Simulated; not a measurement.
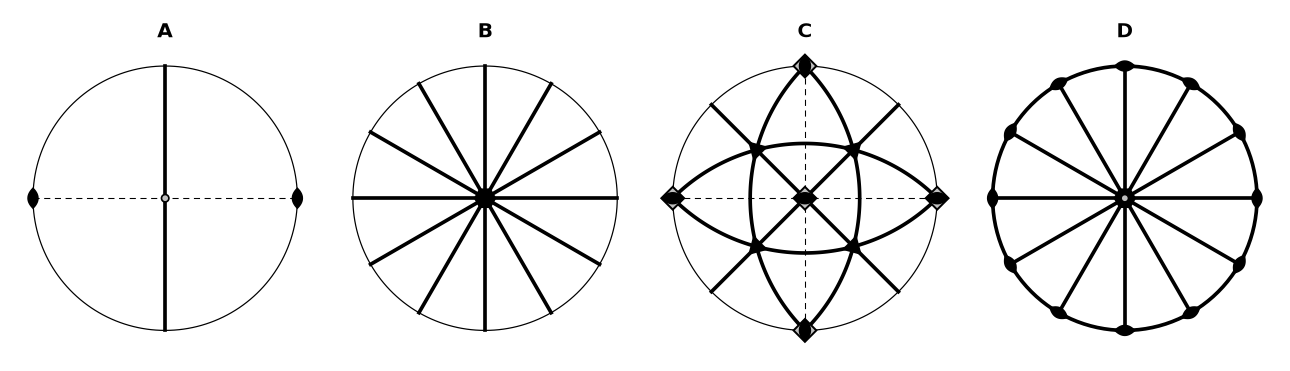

Stereographic projection: heavy lines are mirror planes (a heavy rim: a mirror in the plane of the page); lens, triangle, square and hexagon are 2-, 3-, 4- and 6-fold axes, a lens in an open square is −4, a triangle in an open hexagon −6; thin dashed diameters join the ends of axes that lie in the page; a small open circle marks inversion. Each shows the symmetry elements. The c axis points at the viewer. Computed from the symmetry of the structures below (computed or model cells, partly hypothetical).

Match each stereogram to its crystal.
1. AlN, F-43m, No. 216
2. MoS2, P6_3/mmc, No. 194
3. AlN, No. 186, P6₃mc
4. InSe, No. 12, C2/m

Answer. A is 4 (point group 2/m); B is 3 (point group 6mm); C is 1 (point group -43m); D is 2 (point group 6/mmm).

Run times: 3 of the runs behind this (inputs of 2 to 6 atoms) needed 1.8 to 14 s of wall time each, on 4 threads of Arm Neoverse N1 or Arm Neoverse V1. The hosts were shared with other jobs. The program was a development build.
